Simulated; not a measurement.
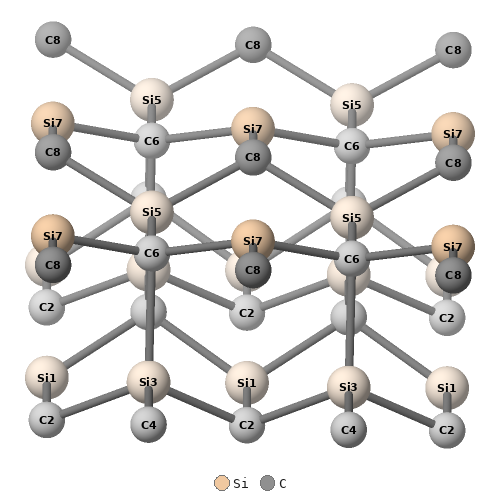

The system is Cl on a SiC(100) slab cut from the P6_3mc phase, its upper half relaxed before the scan (8 atoms of substrate and one adsorbate in a 1 × 1 cell); the picture shows it without the atoms that are moved over the map. 
- Cl is moved over the surface cell; relaxed at each place: the height of the adsorbate's atoms; substrate rigid; the origin of the map has the adsorbate above C8.
- Places are given modulo a cell vector. The map is drawn in real space over the plane of the surface.
- Grid: 6 × 6 points; 24 points were computed and 12 follow by symmetry.
- All energies are given in eV relative to the lowest grid point.
- Energies and slopes of some neighbouring points disagree (a jump in structure or state, or too coarse a mesh). The magnetic moment jumps between some neighbouring points. With one adsorbate in each 1 × 1 cell, its nearest image is 3.1 Å away, so neighbouring adsorbates interact.
- The calculation used DFT PBE, scalar-relativistic, plane waves, PAW. Settings: cutoff 420 eV, k-mesh 9×5×1, gaussian smearing 0.05 eV, spin-polarised.

Range: position of Cl9 along the first surface vector from 0.000 to 0.833; position of Cl9 along the second surface vector from 0.000 to 0.833.

### Predict the map.

The lowest grid point is at (0/6, 3/6) of the cell vectors [nearest 1 Si at 2.20 Å]. The highest grid point, the trough between two rows of top atoms, over a third-layer C atom, (3/6, 0/6) of the cell vectors, lies 1.38 eV above the lowest. At the lowest point the adsorbate has 1 Si at 2.20 Å as nearest neighbours, at the highest 2 C at 2.78 Å. Its relaxed height above the top atom is 1.89 Å at the lowest and 2.31 Å at the highest point.

```tsv
second ↓, first →	0/6	1/6	2/6	3/6	4/6	5/6
5/6	0.92	0.97	1.20	1.32	1.20	0.97
4/6	0.68	0.83	1.12	1.22	1.12	0.83
3/6	0.00	0.20	0.73	1.02	0.73	0.20
2/6	0.07	0.21	0.62	0.90	0.62	0.21
1/6	0.75	0.82	1.02	1.17	1.02	0.82
0/6	1.03	1.07	1.26	1.38	1.26	1.07
```

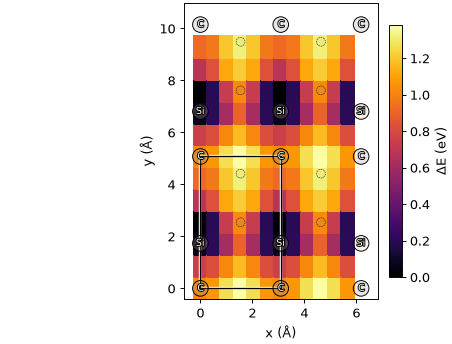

Drawn: one coloured cell a grid point, labelled circles for the atoms of the top layer and small ones for the second layer, the outline of one cell of the 2 × 2 shown.

Each point was launched as `dft run input.yaml --threads 2 --pin off --max-ram 6144MiB --backend cpu --events-out ev --progress --plain --runs-dir out`. Time for the 24 points that were run: 27 min on 2 threads of Intel(R) Xeon(R) 6975P-C (Granite Rapids), with other jobs on the host.

PAW datasets: the set soft_1.
